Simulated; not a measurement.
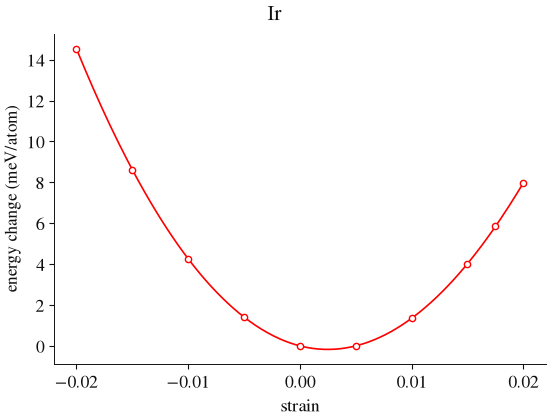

The picture above shows the energy change against strain for Ir, space group Fm-3m (No. 225).

Starting cell:
```xyz
1
Lattice="0.0000 1.9197 1.9197 1.9197 0.0000 1.9197 1.9197 1.9197 0.0000" Properties=species:S:1:pos:R:3 pbc="T T T"
Ir    0.0000    0.0000    0.0000
```

Calculation: homogeneous strain of a crystal along one Voigt pattern with engineering shear, fractional coordinates fixed, by plane-wave density functional theory with PAW datasets, free energies less that of the undisturbed cell, pressure positive in compression; scalar-relativistic. Level: r2SCAN, no spin polarisation.

wave cutoff 500 eV; k mesh 22×22×22; occupations Gaussian; smearing width 0.15 eV; k shift (0, 0, 0) (mesh steps); start as given; strain pattern (0, 1, 0, 0, 0, 0) (xx yy zz yz xz xy with engineering shear).

From this curve and the settings, what does the calculation give for the tensile stress summed over the strain pattern and pressure at the same points?

The tensile stress summed over the strain pattern rises from −15.2 GPa at strain −0.0200 to 10.4 GPa at 0.0200, and changes sign near 0.0025. The pressure falls from 9.9 GPa at strain −0.0200 to −5.6 GPa at 0.0200, and changes sign near 0.0042.

```csv
strain,tensile stress summed over the strain pattern (GPa),pressure (GPa)
-0.0200,-15.2,9.9
-0.0150,-11.6,7.7
-0.0100,-8.1,5.6
-0.0050,-4.8,3.5
0.0000,-1.6,1.6
0.0050,1.5,-0.3
0.0100,4.6,-2.1
0.0150,7.5,-3.9
0.0175,8.9,-4.7
0.0200,10.4,-5.6
```

Caveats: reference crystal is not relaxed.

Run times: 10 of the runs behind this (r2SCAN single point) took 5.5 to 34 s of wall time each (median 25 s), on one thread of AMD EPYC 7R43 (Zen 3) or Intel Xeon Platinum 8259CL (Skylake/Cascade Lake). Launch command: `dft run input.yaml --threads 1 --pin off --max-ram 2560MiB --backend cpu --events-out ev --progress --plain --runs-dir out`. The hosts were shared with other jobs. The program was a development build.
